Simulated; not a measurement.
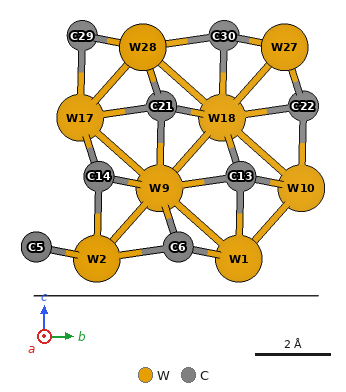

Starting structure of a slab of composition WC (cut from the P-6m2 phase). A ball-and-stick model of the cell of the calculation, outlined in the plane, without the vacuum, seen along the a axis.

Case: clean slab, lower half held. The slab is the (1 0 1) face of WC. 16 atoms are held fixed.

Level of theory: DFT PBE, scalar-relativistic, plane waves, PAW.

Input
```yaml
crystal:
  lattice:
    - [5.8435433042, 0.0, 0.0]
    - [-2.9217716521, 7.6179795902, 0.0]
    - [0.0, 0.0, 22.9891954558]
  atoms:
    - { symbol: W, position: [0.860325066, 0.7206501321, 0.369738907] }
    - { symbol: W, position: [0.860325066, 0.2206501321, 0.369738907] }
    - { symbol: W, position: [0.360325066, 0.7206501321, 0.369738907] }
    - { symbol: W, position: [0.360325066, 0.2206501321, 0.369738907] }
    - { symbol: C, position: [0.003712577, 0.0074251541, 0.383450601] }
    - { symbol: C, position: [0.003712577, 0.5074251541, 0.383450601] }
    - { symbol: C, position: [0.503712577, 0.0074251541, 0.383450601] }
    - { symbol: C, position: [0.503712577, 0.5074251541, 0.383450601] }
    - { symbol: W, position: [0.7206501321, 0.4413002641, 0.452009071] }
    - { symbol: W, position: [0.7206501321, 0.9413002641, 0.452009071] }
    - { symbol: W, position: [0.2206501321, 0.4413002641, 0.452009071] }
    - { symbol: W, position: [0.2206501321, 0.9413002641, 0.452009071] }
    - { symbol: C, position: [0.8640376431, 0.7280752861, 0.465720765] }
    - { symbol: C, position: [0.8640376431, 0.2280752861, 0.465720765] }
    - { symbol: C, position: [0.3640376431, 0.7280752861, 0.465720765] }
    - { symbol: C, position: [0.3640376431, 0.2280752861, 0.465720765] }
    - { symbol: W, position: [0.5809751981, 0.1619503962, 0.534279235] }
    - { symbol: W, position: [0.5809751981, 0.6619503962, 0.534279235] }
    - { symbol: W, position: [0.0809751981, 0.1619503962, 0.534279235] }
    - { symbol: W, position: [0.0809751981, 0.6619503962, 0.534279235] }
    - { symbol: C, position: [0.7243627091, 0.4487254182, 0.547990929] }
    - { symbol: C, position: [0.7243627091, 0.9487254182, 0.547990929] }
    - { symbol: C, position: [0.2243627091, 0.4487254182, 0.547990929] }
    - { symbol: C, position: [0.2243627091, 0.9487254182, 0.547990929] }
    - { symbol: W, position: [0.4413002641, 0.8826005283, 0.616549399] }
    - { symbol: W, position: [0.4413002641, 0.3826005283, 0.616549399] }
    - { symbol: W, position: [0.9413002641, 0.8826005283, 0.616549399] }
    - { symbol: W, position: [0.9413002641, 0.3826005283, 0.616549399] }
    - { symbol: C, position: [0.5846877751, 0.1693755503, 0.630261093] }
    - { symbol: C, position: [0.5846877751, 0.6693755503, 0.630261093] }
    - { symbol: C, position: [0.0846877751, 0.1693755503, 0.630261093] }
    - { symbol: C, position: [0.0846877751, 0.6693755503, 0.630261093] }
basis:
  ecutwfc: 420
kpoints:
  mp_grid: { grid: [6, 4, 1] }
hamiltonian:
  xc: pbe
scf:
  occupations: { method: gaussian, width: 0.1 }
output:
  forces: true
  eigenvalues: true
  write_density: true
  write_potential: true
  elf: true
  volumetric_format: npy
relax:
  adjacent_minimum: "off"
  f_tol: 0.03
  max_steps: 70
  constraints: [{ sites: [0, 1, 2, 3, 4, 5, 6, 7, 8, 9, 10, 11, 12, 13, 14, 15] }]
efield:
  axis: 3
  dipole_correction: true
  ramp_width: 0.04
```

Launched with:
```bash
dft run input.yaml --threads 4 --pin off --max-ram 10240MiB --backend cpu --events-out ev --progress --plain --runs-dir out
```

> Predict the outcome.

The energy falls by 0.496 eV per cell of the calculation in 5 geometry steps. Largest force component left free by the constraints: 1.1 eV/Å at the start, 0.0065 eV/Å at the end. The largest moves, 0.12 Å, are those of C29, C30, C31 and C32. C29 goes at 62° to the normal (−c side). By element the largest moves are C 0.12 Å, W 0.05 Å. The cell doesn't change. Among the contacts that change: W25–C29 2.207 → 2.350 Å, W25–C30 2.207 → 2.096 Å, W17–C29 2.207 → 2.146 Å, W17–W26 2.922 → 2.873 Å. Bond angles that change, for instance: W26–C31–W28 82.9° → 88.4°, W19–C31–W26 82.9° → 85.2°, W26–C31–W27 135.1° → 133.0°.

Step by step:

```csv
step,"E − E(0), meV/atom","largest force component, eV/Å"
0,0.00,1.0634
1,-10.09,0.7708
2,-14.21,0.4035
3,-15.34,0.2055
4,-15.49,0.0419
5,-15.51,0.0065
```

After the run, drawn alike:

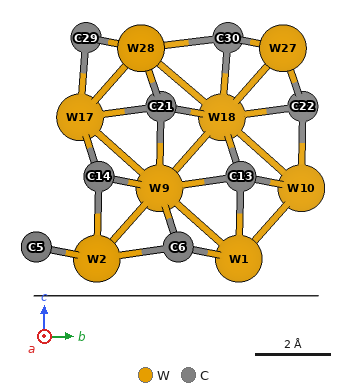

A run of the PBE relaxation behind this (32 atoms in its input) took 10 min on 4 threads of Arm Neoverse V1, with a peak memory of 4.2 GiB. The host was shared, and the program was a development build.
